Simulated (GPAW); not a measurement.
# SrO (Fm-3m) in GPAW: single point with PBE

Aim: the single point of SrO with PBE.

Program: GPAW 26.7.0. These are calculated values, not measurements. Logs are shortened: lines on timing, memory, paths and dates and some standing lists are left out, and cuts for length are marked. The log counts tension as positive stress, the text compression.

## 1. Starting point

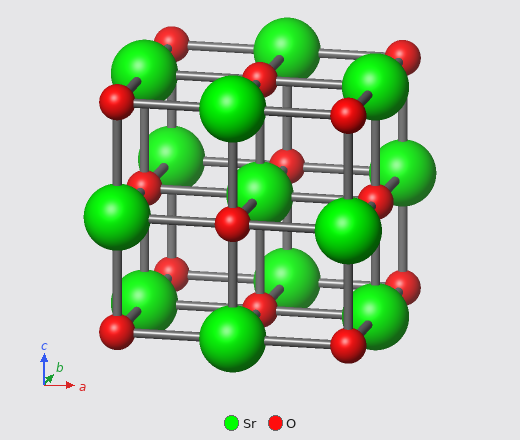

The structure, seen slightly off an axis (strontium green, oxygen red).

## 2. Single point, PBE

Input file run.py:

```python
from ase import Atoms
from ase.dft.bandgap import bandgap
from ase.io import write
from ase.units import Bohr, GPa
from gpaw import GPAW, PW
from gpaw.elf import elf_from_dft_calculation

atoms = Atoms(['Sr', 'O'],
              cell=[[0.0, 2.5663, 2.5663],
                    [2.5663, 0.0, 2.5663],
                    [2.5663, 2.5663, 0.0]],
              scaled_positions=[[0.5, 0.5, 0.5],
                                [0.0, 0.0, 0.0]],
              pbc=True)

calc = GPAW(mode=PW(800),
            xc='PBE',
            kpts={'size': (9, 9, 9), 'gamma': True},
            occupations={'name': 'methfessel-paxton', 'order': 0, 'width': 0.028000000000000004},
            nbands=16,
            convergence={'density': 1e-05, 'energy': 1e-05},
            maxiter=150,
            txt='gpaw.txt')
atoms.calc = calc
energy = atoms.get_potential_energy()
forces = atoms.get_forces()
stress = atoms.get_stress()
calc.write('gs.gpw')
write('result.traj', atoms)
print(f'Energy: {energy:.6f} eV')
print('Forces (eV/A):')
print(forces.round(4))
print('Stress (GPa):', (stress / GPa).round(3))
print('Fermi level:', round(calc.get_fermi_level(), 4), 'eV')
print(f'Gap: {bandgap(calc)[0]:.4f} eV, direct: {bandgap(calc, direct=True)[0]:.4f} eV')

# fields on the real-space grid
write('density.cube', atoms, data=calc.get_pseudo_density() * Bohr**3)
write('potential.cube', atoms, data=calc.get_electrostatic_potential())
write('elf.cube', atoms, data=elf_from_dft_calculation(calc).data)
```

Potentials or basis: GPAW PAW data sets (gpaw-data 1.2.1), pw.

Run with:

```
$ OMP_NUM_THREADS=1 python run.py
```

gpaw.txt:

```text
__  _  _
 | _ |_)|_||  |
 |__||  | ||/\| - 26.7.0

Input parameters:
  mode=PW(ecut=800.0),
  convergence={'density': 1e-05, 'energy': 1e-05},
  kpts=MonkhorstPack(size=(9, 9, 9), gamma=True),
  maxiter=150,
  nbands=16,
  occupations=Occupations(name='methfessel-paxton', order=0, width=0.028000000000000004),
  xc=XC(name='PBE')

Diagonalizing LCAO Hamiltonian
Converting LCAO to pw mode

               Sr

       O

Atoms  # Å, Bohr magnetons
|   | symbol |        x |        y |        z |    initial magnetic moments |
|---|--------|----------|----------|----------|-----------------------------|
| 0 |     Sr | 2.566300 | 2.566300 | 2.566300 | ( 0.0000,  0.0000,  0.0000) |
| 1 |      O | 0.000000 | 0.000000 | 0.000000 | ( 0.0000,  0.0000,  0.0000) |

Unit cell  # Å
| periodic |        x |        y |        z |  lengths |    angles |
|----------|----------|----------|----------|----------|-----------|
|      yes | 0.000000 | 2.566300 | 2.566300 | 3.629296 | 60.000000 |
|      yes | 2.566300 | 0.000000 | 2.566300 | 3.629296 | 60.000000 |
|      yes | 2.566300 | 2.566300 | 0.000000 | 3.629296 | 60.000000 |

Number of symmetries: 48
[... 51 lines left out ...]

BZ-sampling:
  Number of BZ points: 729
  Number of IBZ points: 35

  Monkhorst-Pack size: [9, 9, 9]
  Monkhorst-Pack shift: [0, 0, 0]

K-points  # in reciprocal-cell coordinates
|     |                                coordinates |     weight |
|-----|--------------------------------------------|------------|
|   0 | (  0.00000000,   0.00000000,   0.00000000) | 0.00137174 |
|   1 | (  0.11111111,   0.11111111,   0.00000000) | 0.00823045 |
|   2 | (  0.11111111,   0.11111111,   0.11111111) | 0.01097394 |
|   3 | (  0.22222222,   0.11111111,   0.11111111) | 0.01646091 |
|   4 | (  0.22222222,   0.22222222,   0.00000000) | 0.00823045 |
|   5 | (  0.22222222,   0.22222222,   0.11111111) | 0.03292181 |
|   6 | (  0.22222222,   0.22222222,   0.22222222) | 0.01097394 |
|   7 | (  0.33333333,   0.22222222,   0.11111111) | 0.03292181 |
|   8 | (  0.33333333,   0.22222222,   0.22222222) | 0.03292181 |
|   9 | (  0.33333333,   0.33333333,  -0.33333333) | 0.01646091 |
| ... |                                            |            |
|  34 | (  0.44444444,   0.44444444,   0.44444444) | 0.01097394 |

Plane wave coefficients: 1807
Cutoff: 800.0 eV

Spin-components: 1 (collinear spins)
Bands:           16
Projectors:      10
Spin-degeneracy: 2
Datatype:        complex128

Parallelization:
  kpt:    1
  domain: 1
  band:   1

Density:
  Valence electrons: 16.0
  Components: 1
  Grid points: [24 24 24]
  Charge: 0.0  # |e|

Potential:
  Grid points: [24 24 24]

species:
  Sr:
    name:    Strontium
    Z:       38.0
    valence: 10
    core:    28
    charge:  0.0  # [|e|]
    compensation charges:
      type: gauss
      rc: 0.40  # [Å]
      lmax: 2
    cutoffs:
      filter: 2.39  # [Å]
      core: 1.85  # [Å]
    projectors
    | kind |    occ | energy [eV] | rcut [Å] |
    |------|--------|-------------|----------|
    |   4s |  2.000 |     -40.883 |    1.291 |
    |   5s |  2.000 |      -3.525 |    1.291 |
    |   4p |  6.000 |     -22.826 |    1.291 |
    |    p |        |       4.386 |    1.291 |
    |    d |        |       0.000 |    1.254 |

    Using partial waves for Sr as LCAO basis

  O:
    name:    Oxygen
    Z:       8.0
    valence: 6
    core:    2
    charge:  0.0  # [|e|]
    compensation charges:
      type: gauss
      rc: 0.21  # [Å]
      lmax: 2
    cutoffs:
      filter: 1.17  # [Å]
      core: 0.83  # [Å]
    projectors
    | kind |    occ | energy [eV] | rcut [Å] |
    |------|--------|-------------|----------|
    |   2s |  2.000 |     -23.961 |    0.688 |
    |   2p |  4.000 |      -9.029 |    0.598 |
    |    s |        |       3.251 |    0.688 |
    |    p |        |      18.182 |    0.598 |
    |    d |        |       0.000 |    0.619 |

    Using partial waves for O as LCAO basis

Reference energy: -88537.622309  # eV

eigensolver:
  PPCG
  Converge bands: occupied
  niter=2

density mixing:
  MSR1-Mixer
  Pratt-step length: 0.05
  Maximum mixing coefficient: 0.75
  Old densities: 10
  SVD Regularization: 0.005
  Good broyden scale: 1.0
  Trust region scale: 1.0
  Backstep threshold: 4.0
  History deletion threshold: 6.0
  Fourier metric: weight=20.0, sigma=0.015

occupation numbers:
  Methfessel-Paxton:
    width: 0.0280  # eV
    order: 0

poisson solver:
  ecut: 6400.0  # eV

xc functional:
  name: PBE with 2 nearest neighbor stencil

convergence criteria:
- Maximum integral of absolute [dens]ity change: 1e-05 electrons / valence electron
- Maximum [total energy] change in last 3 cyles: 1e-05 eV / valence electron
- Maximum integral of absolute [eigenst]ate change: 4e-08 eV^2 / valence electron
maximum number of iterations: 150

SCF iterations
|iter     | |      energy | eigst |  dens |
|---------|-|-------------|-------|-------|
|iter:   1| |  -13.851202 | +0.45 |       |
|iter:   2| |  -13.352432 | -1.96 | -0.92 |
|iter:   3| |  -12.283059 | -1.22 | -0.98 |
|iter:   4| |  -12.279892 | -2.77 | -1.44 |
|iter:   5| |  -12.291188 | -3.18 | -1.65 |
|iter:   6| |  -12.291019 | -4.84 | -2.67 |
|iter:   7| |  -12.291089 | -5.46 | -3.06 |
|iter:   8| |  -12.291095c| -6.64 | -3.60 |
|iter:   9| |  -12.291095c| -7.44c| -4.63 |
|iter:  10| |  -12.291095c| -7.75c| -5.04c|

Converged in 10 steps
Energy contributions relative to reference atoms: (reference = -88537.622309)

Energy contributions:
  Kinetic:          16.745993
  Coulomb:         -13.857240
  Zero:             -0.110906
  External:          0.000000
  Xc:              -15.068942
  Entropy:          -0.000000
  Spinorbit:         0.000000
  ----------------------------
  Free energy:     -12.291095
  Extrapolated:    -12.291095

dipole moment: (-14.413150, -14.413150, -14.413150)  # |e|*Ang

Fermi level: 5.821
Eigenvalues  # (at kpt = [0.000, 0.000, 0.000])
| band index |      eig [eV] | occ [0-2] |
|------------|---------------|-----------|
|          0 |       -27.101 |     2.000 |
|          1 |        -9.883 |     2.000 |
|          2 |        -8.757 |     2.000 |
|          3 |        -8.757 |     2.000 |
|          4 |        -8.757 |     2.000 |
|          5 |         5.151 |     2.000 |
[... 8 lines left out ...]
|         14 |        17.651 |     0.000 |
|         15 |        28.472 |     0.000 |

Gap: 3.417 eV
Transition (v -> c):
  (s=0, k=0, n=7, [0.00, 0.00, 0.00]) -> (s=0, k=30, n=8, [0.44, 0.44, 0.00])
Direct/indirect transitions are different
Direct gap: 3.499 eV
Transition at: (s=0, k=30, n=7, [0.44, 0.44, 0.00])

Forces  # eV/Ang
|       x |        y |        z |
|---------|----------|----------|
| 0.00000 | -0.00000 | -0.00000 |  # Sr   0
| 0.00000 | -0.00000 |  0.00000 |  # O    1

Stress tensor  # eV/Ang^3
|         x |         y |         z |
|-----------|-----------|-----------|
| -0.023918 | -0.000000 | -0.000000 |
| -0.000000 | -0.023918 |  0.000000 |
| -0.000000 |  0.000000 | -0.023918 |

# Writing to gs.gpw (mode='')
```

Wall time 14 s (1 thread of Arm Neoverse V2, shared host); peak memory 0.16 GiB.

What came out:

```yaml
Free_energy: -12.2911 eV
Pressure: 3.8 GPa
Band_gap_on_the_k_mesh: 3.42 eV, indirect (least direct gap 3.50 eV)
```

The maps below are laid out on the conventional cell.

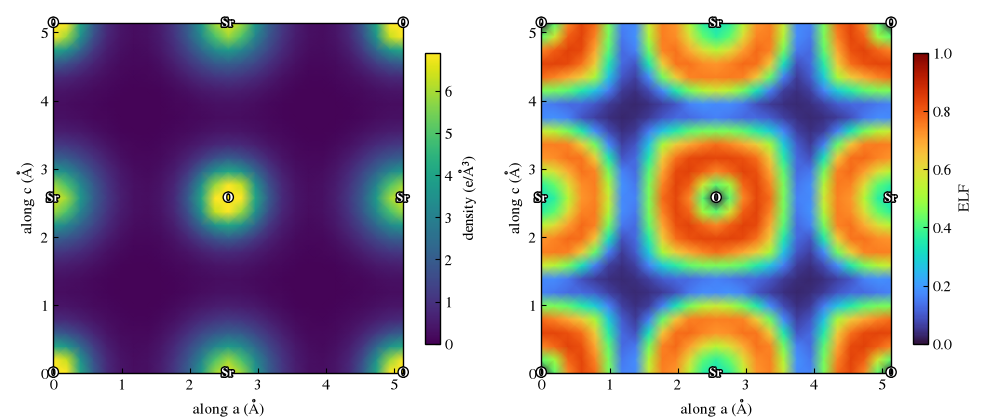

Density (left) and ELF (right) in the ac plane at y = 0.000 (fractional), which holds Sr and O. Only atoms in the plane are labelled; the density scale stops at 6.90 e/Å³. Both are smooth pseudo-fields of the valence electrons: close to the nuclei they are not physical.

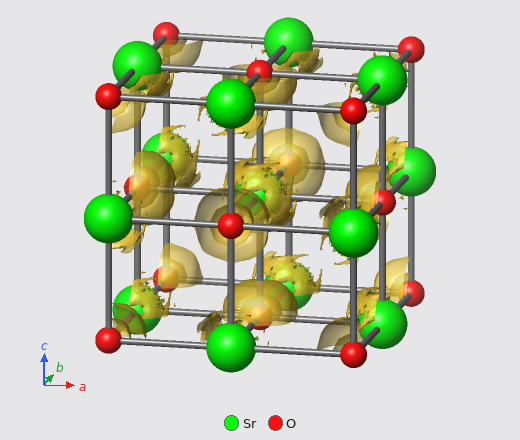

Surface of ELF = 0.78, just under the lower of the main maxima, in one cell; it is cut at the cell's faces.

Maxima of ELF: 0.84 in the shell around O, 0.6 Å from O.

Caveat: an odd mesh through Γ misses points on the zone boundary, where band edges often lie.
